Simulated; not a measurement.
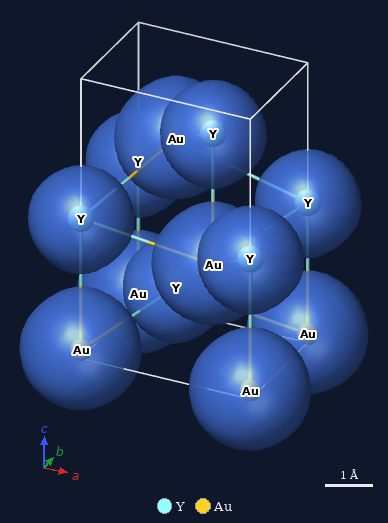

Figure. YAu. Isosurface of the valence pseudo-density at 0.3 e/Å³ (blue), seen slightly off an axis. Sticks mark near contacts.

Space group R3m; changed on purpose from its base cell (all Au atoms moved +0.188 Å, as atom 2 along Cartesian [1 1 1]); not relaxed (largest force 0.5 eV/Å).

All numbers below come from DFT PBEsol, scalar-relativistic, plane waves, PAW.

```yaml
crystal:
  lattice:
    - [3.55900, -3.55900, 0.00000]
    - [0.00000, 3.55900, -3.55900]
    - [3.55900, 3.55900, 3.55900]
  atoms:
    - { symbol: Y, position: [0.33333, 0.66667, 0.16667] }
    - { symbol: Y, position: [0.00000, 0.00000, 0.50000] }
    - { symbol: Y, position: [0.66667, 0.33333, 0.83333] }
    - { symbol: Au, position: [0.00000, 0.00000, 0.03042] }
    - { symbol: Au, position: [0.66667, 0.33333, 0.36375] }
    - { symbol: Au, position: [0.33333, 0.66667, 0.69708] }
```

### How is the density connected at this value?

At this value the density breaks into separate islands; it holds about 85 % of the electrons treated as valence (semicore included). It bridges none of the near contacts. It is pinched off along the sampled Y–Au (2.89 Å), Y–Au (3.02 Å) and Y–Au (3.15 Å) contacts. On the grid the lowest density along these lines, outside the cores, is 0.26 e/Å³ (Y–Au, 2.89 Å), 0.21 e/Å³ (Y–Au, 3.02 Å) and 0.17 e/Å³ (Y–Au, 3.15 Å).

The PBEsol single point behind this (2 atoms in its input) took 29 s (wall time) on one thread of Arm Neoverse V1, with a peak memory of 0.49 GiB. Launch command: `dft run input.yaml --threads 1 --pin off --max-ram 2560MiB --backend cpu --events-out ev --progress --plain --runs-dir out`. The host was shared with other jobs. The program was a development build.
